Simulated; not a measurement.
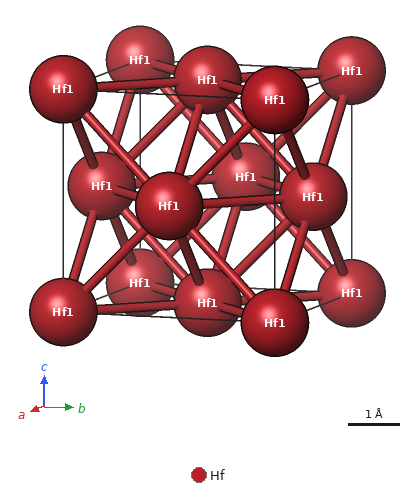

Fig. 1: The input geometry (ball-and-stick view of the cell 4 times as large as that of the calculation, set on its symmetry axes, seen slightly off an axis; atoms are numbered from 1 in the order of the input). An atom can appear more than once, as a periodic image. Near neighbours in the periodic cell (some may lie outside the picture): Hf has 12 Hf at 3.12 Å.

Run report: Hf, band-structure calculation

The run: band-structure calculation of Hf (Fm-3m, 1 atom in the cell). Method and program: DFT PBEsol, scalar-relativistic, plane waves, PAW, no spin polarisation.

The structure derives from an entry of the Crystallography Open Database. Figures and captions count atoms from 1; the log counts them from 0 in places.

### Log
```
scf.n_extra_bands = 6 over 13 filled bands (N_el = 26.0): the run solves 19 bands
Engine: dft, aarch64-unknown-linux-gnu
Pseudopotentials: kind: paw
Pseudopotential: Hf, paw, valence charge 26, recommended cutoff 420 eV (normal), Hf.paw
Functional definition: PBEsol
  exchange = pbesol_x
  correlation = pbesol_c
Crystal: 1 atoms, lattice volume = 21.560 Å³
Basis set: ecut = 420 eV, 411 PW (Γ), exchange–correlation on 48×48×48 points (8 copies of the dense FFT grid, shifted against one another)
Bands: 19, of which v1, the nominal top of the filled ones, is band 13 counted from 1 (12 counted from 0)
Symmetry: 48 space group operations
Space group: Fm-3m (ITA 225), of the structure as read, at distance tolerance 2.8e-5 Å
k-points: 145 of 4096
Non-local potential: Hf, projectors of the file, l = 0: 3, l = 1: 2, l = 2: 2, l = 3: 3
PAW form: soft (Blöchl's): semilocal exchange-correlation on the pseudo side does not see the compensation charge
PAW frozen core: Hf, regenerated for the run's functional, and the local potential with it (the file was generated under x = pbe(κ = 0.804, μ = 0.2195149727645171), c = pbe(β = 0.06672455060314922))
PAW one-centre angular grid: Hf, 590 points (default); XC on 64 Gauss nodes
Initial density: superposition of atomic densities (neutral atoms: chi_scale 0, normalization atom), corrected by the library's trained network
Initial wavefunctions: pseudopotential atomic-orbital guess
Functional: x = pbesol(κ = 0.804, μ = 0.12345679012345678), c = pbesol(β = 0.046)
SCF iter   1: F=—  HF=-15597.958361 eV  |F-HF|=—  |Δ(HF+E_count)|=         —  Δρ=2.51e-3  dr2=6.02e-4  ethr=1.77e-3  ⟨swp⟩=5.1  Hψ=11940  notcnv=0  defer=25
preconditioner: auto → none  [metal: Δε(μ)=0.013 eV  Ē_g=21.287 eV  σ=0.100 eV  W_gap=0.07  n_scr=8 (ndim 8)  ℏωp=39.2 eV  f_vac=0.000  D(μ)=1.79/eV (n_scr^D=14)  sad-step TF]
SCF iter   2: F=—  HF=-15597.958365 eV  |F-HF|=—  |Δ(HF+E_count)|=   3.86e-6  Δρ=1.46e-3  dr2=1.92e-4  ethr=2.32e-6  ⟨swp⟩=2.5  Hψ=5661  notcnv=0  defer=28
SCF iter   3: F=—  HF=-15597.958459 eV  |F-HF|=—  |Δ(HF+E_count)|=   9.42e-5  Δρ=3.42e-4  dr2=1.32e-5  ethr=7.38e-7  ⟨swp⟩=2.4  Hψ=4071  notcnv=0  defer=28
SCF iter   4: F=—  HF=-15597.958452 eV  |F-HF|=—  |Δ(HF+E_count)|=   7.62e-6  Δρ=3.85e-5  dr2=7.78e-8  ethr=5.07e-8  ⟨swp⟩=2.0  Hψ=4417  notcnv=0  defer=28
SCF iter   5: F=—  HF=-15597.958452 eV  |F-HF|=—  |Δ(HF+E_count)|=   6.52e-7  Δρ=6.79e-6  dr2=5.52e-9  ethr=2.99e-10  ⟨swp⟩=2.5  Hψ=4644  notcnv=0  defer=28
SCF iter   6: F=—  HF=-15597.958452 eV  |F-HF|=—  |Δ(HF+E_count)|=   1.86e-8  Δρ=3.62e-6  dr2=1.06e-9  ethr=2.12e-11  ⟨swp⟩=9.3  Hψ=15341  notcnv=0
SCF iter   7: F=-15597.958452 eV  HF=-15597.958452 eV  |F-HF|=7.28e-12  |Δ(HF+E_count)|=   2.66e-8  Δρ=4.72e-7  dr2=3.38e-11  ethr=4.07e-12  ⟨swp⟩=7.8  Hψ=14665  notcnv=0
SCF 1 converged in 7 iterations: F = -15597.958452 eV  dr2 = 3.38e-11
  greatest PAW one-centre occupation: 0.998 electrons in one spin orbital (limit 2), on the Hf atom at site 0 (counted from 0), in its partial waves of l = 0
```

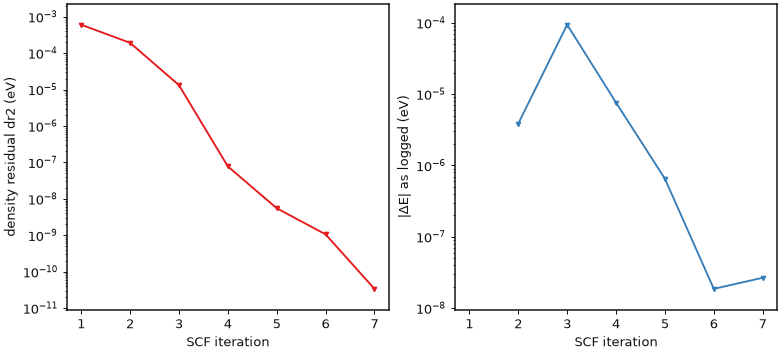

Fig. 2: Convergence of the self-consistent field: density residual dr2 and size of the energy change against the SCF iteration. The residual falls at every step.

```
NSCF: frozen V_eff on 86 k-points
NSCF: frozen V_eff on 413 k-points
SCF converged after 7 iterations
Free energy (F): -15597.958452 eV
Harris-Foulkes:  -15597.958452 eV  (|F-HF|=7.28e-12)
Internal energy: -15597.949511 eV  (E = F + TS)
E sigma→0 (E₀):  -15597.953982 eV
Entropy (-TS):   -0.008941 eV (-8.941 meV/atom)
Fermi energy:    20.385562 eV
--- Per-component energies (eV) ---
  E_band       = 56.186681
  E_kinetic    = 425.881358
  E_local      = -4976.967904  (includes V_loc(G=0)·N_el)
  E_nonlocal   = -1238.602607
  E_hartree    = 2347.028154
  E_xc         = -298.152979
  E_vxc        = -266.492335  (∫ρ·V_xc dr)
  E_paw        = -6807.595448  (= ΣΔE_a)
  E_vpaw       = 1418.312394  (= ΣTr[D̂ρ^β])
  E_aug_tail   = -0.000001  (compensation charges beyond the density's cutoff)
  E_ewald      = -5050.791175
  E_core_change = 1.251092  (= ΣΔE_core)
  E_smearing   = -0.008941  (= −TS)
  E_closure    = -0.000000  (closes the sum)
  Σ components = -15597.958452   (vs F -15597.958452, Δ=0.00e0)
--- Forces (eV/Å), atoms counted from 1 ---
  atom   1  Hf    -0.00000000    -0.00000000    -0.00000000
  max |Σ_I F_I| component: 4.11e-32 eV/Å
--- Stress (GPa, compression-positive) ---
       -0.039788      -0.000000      -0.000000
        0.000000      -0.039788       0.000000
        0.000000       0.000000      -0.039788
  P = ⅓ Tr σ = -0.0398 GPa (-0.398 kbar)
--- Band table (eV; the first three rows and the last of 145) ---
  k-point 0: bands = ["-41.2126", "-9.4483", "-9.4483", "-9.4483", "8.8187", "8.8445", "8.8445", "8.8445", "8.9259", "8.9259", "8.9259", "13.0501", "21.7740", "21.7740", "21.7740", "24.6918", "24.6918", "31.8499", "36.1907"]
  k-point 1: bands = ["-41.2098", "-9.4862", "-9.4531", "-9.4531", "8.8210", "8.8439", "8.8462", "8.8462", "8.9228", "8.9228", "8.9260", "13.1932", "21.6305", "21.8442", "21.8442", "24.6147", "24.6147", "32.1635", "35.4887"]
  k-point 2: bands = ["-41.2018", "-9.5926", "-9.4665", "-9.4665", "8.8266", "8.8432", "8.8510", "8.8510", "8.9142", "8.9142", "8.9263", "13.6064", "21.2690", "22.0185", "22.0185", "24.4542", "24.4542", "32.9305", "34.3975"]
  k-point 144: bands = ["-41.1139", "-10.0539", "-10.0539", "-9.7944", "8.8554", "8.8554", "8.8596", "8.8803", "8.8803", "8.8832", "8.9096", "18.4951", "19.9849", "19.9849", "22.9446", "27.6122", "29.8214", "30.2583", "30.2583"]
--- Löwdin populations: 1 site ---
  site symbol       q [e]
     0     Hf     25.9315
  spilling = 0.002636 (of n_electrons = 26.000000)
--- Bader charges: 1 site ---
  site symbol  charge [e]  shift [e]
     0     Hf      0.0000     0.0000
  estimated error of the sums over rays = 5.5e-7 e
```

### File bader_charges.tsv
```
# site	symbol	x_ang	y_ang	z_ang	partial_charge_e	electrons	volume_ang3	relative_density_drop	shared_charge_e	partial_wave_shift_e
# quadrature_error_electrons = 5.5e-7
0	Hf	0.0000	0.0000	0.0000	0.00000	72.00000	21.56	-	0.00000	0.00000
```

### File populations.tsv
```
# site	symbol	l	j	q
# orbitals = lowdin
# n_electrons = 26.000000
# spilling = 0.002636
0	Hf	0_5S	-	1.954537
0	Hf	0_6S	-	0.817671
0	Hf	1_5P	-	5.973038
0	Hf	2_5D	-	3.191914
0	Hf	3_4F	-	13.994297
```

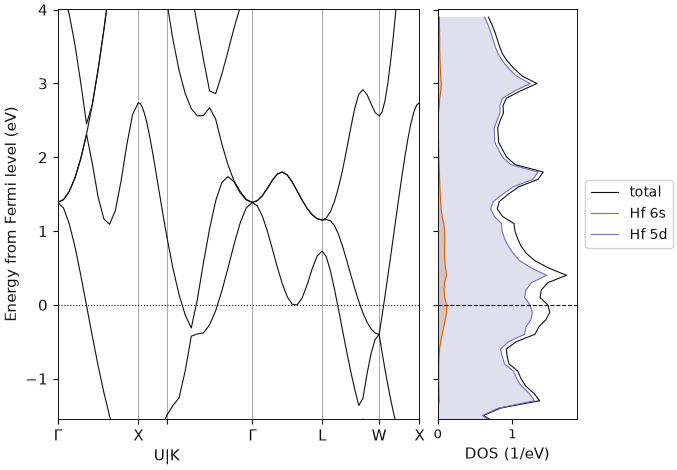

Fig. 3: Band structure along Γ–X–U|K–Γ–L–W–X and density of states (projected on Löwdin-orthogonalised atomic shells), with energies from the Fermi level. Bands cross the Fermi level: a metal at this level of theory.

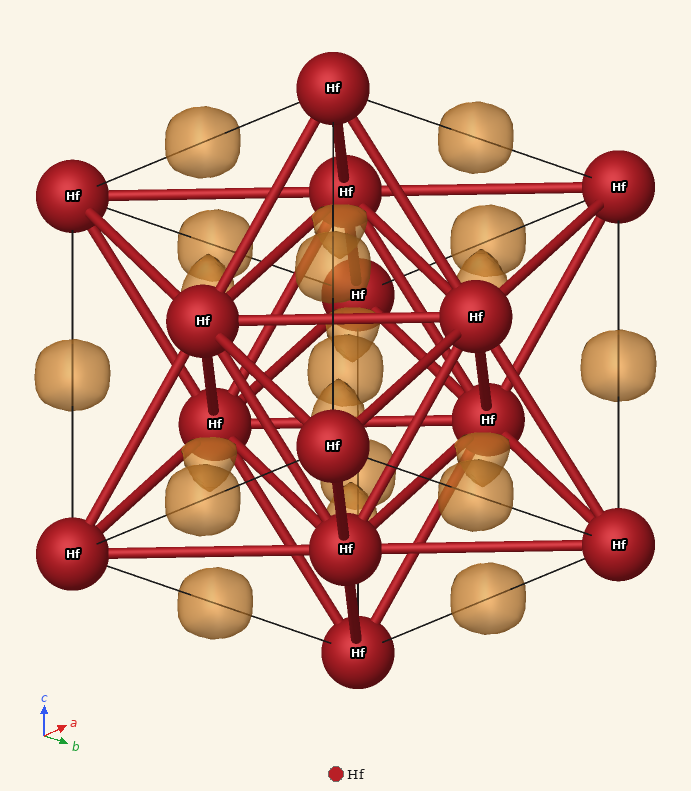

Fig. 4: Isosurface of the ELF at 0.6 (orange), seen at an oblique angle. Only the valence region is drawn (cores and ρ < 0.01 e/Å³ removed). Sticks mark near contacts. The outline is the cell set on symmetry axes. Values along some short contacts: Hf–Hf (3.12 Å): the ELF is about 0.25 at the midpoint (no shared electron pair). The plotted fields are those of the smooth pseudo-waves, so they aren't physical inside the PAW spheres.

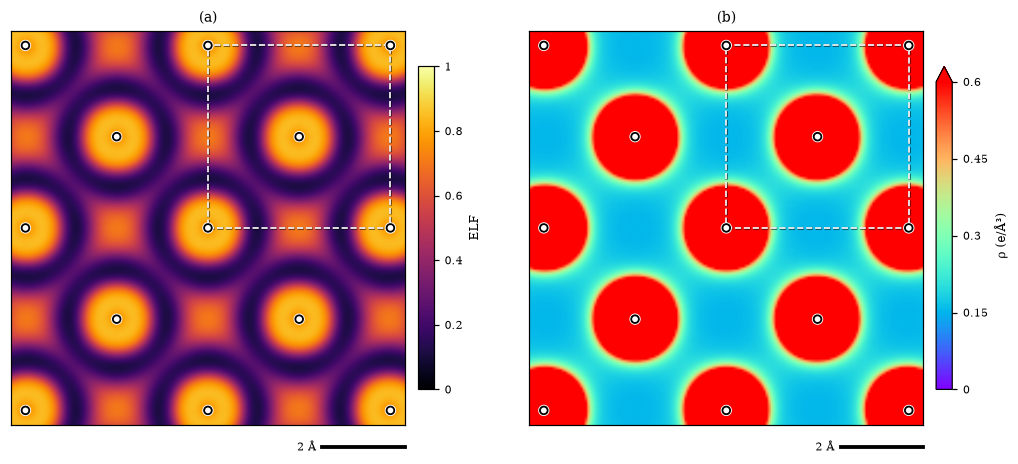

Fig. 5: (a) electron localisation function; (b) valence pseudo-density on the (010) plane of the conventional cell. Circles mark the nuclei in the plane (Hf). The section cuts through Hf sites. Hf–Hf (3.12 Å): the density is about 0.2 e/Å³ at the midpoint; the ELF is about 0.25 at the midpoint (no localised pair between them). Away from the nuclei the density in this plane falls to 0.15 e/Å³ at its lowest.  The strong features right at Hf lie inside the PAW spheres (semicore, d or f shells) and say nothing about bonding.

The run was set up as follows.

### Input file
```yaml
crystal:
  lattice:
    - [0.0, 2.2090490895, 2.2090490895]
    - [2.2090490895, 0.0, 2.2090490895]
    - [2.2090490895, 2.2090490895, 0.0]
  atoms:
    - { symbol: Hf, position: [0.0, 0.0, 0.0] }
basis:
  ecutwfc: 420
kpoints:
  mp_grid: { grid: [16, 16, 16] }
  band_path:
    path:
      - [[0.0, 0.0, 0.0], [0.5, 0.0, 0.5], [0.625, 0.25, 0.625]]
      - [[0.375, 0.375, 0.75], [0.0, 0.0, 0.0], [0.5, 0.5, 0.5], [0.5, 0.25, 0.75], [0.5, 0.0, 0.5]]
    npoints: 14
hamiltonian:
  xc: pbesol
scf:
  occupations: { method: gaussian, width: 0.1 }
  n_extra_bands: 6
output:
  forces: true
  stress: true
  eigenvalues: true
  populations: true
  dos: { projected: true, de: 0.02, nscf_kmesh: { grid: [24, 24, 24] } }
  bader: true
  write_density: true
  write_potential: true
  elf: true
  volumetric_format: npy
```

Command:
```bash
dft run input.yaml --threads 1 --pin off --max-ram 2560MiB --backend cpu --events-out ev --progress --plain --runs-dir out
```

### Summary

| quantity | value |
| --- | --- |
| outcome | converged |
| space group (tolerance 0.01 Å) | Fm-3m (225) |
| electrons treated | 26 |
| free energy | −15597.9585 eV |
| Fermi energy | 20.386 eV |
| gap on the k-point mesh | none (metallic) |
| pressure | −0.04 GPa |
| largest force (length of the vector) | under 0.001 eV/Å |
| hardware | 1 thread of Arm Neoverse V1, 24 GiB of memory available, shared host |
| wall time | 13 s |
| peak memory | 0.35 GiB |

### Remarks

Spin–orbit coupling is left out, which matters for Hf.
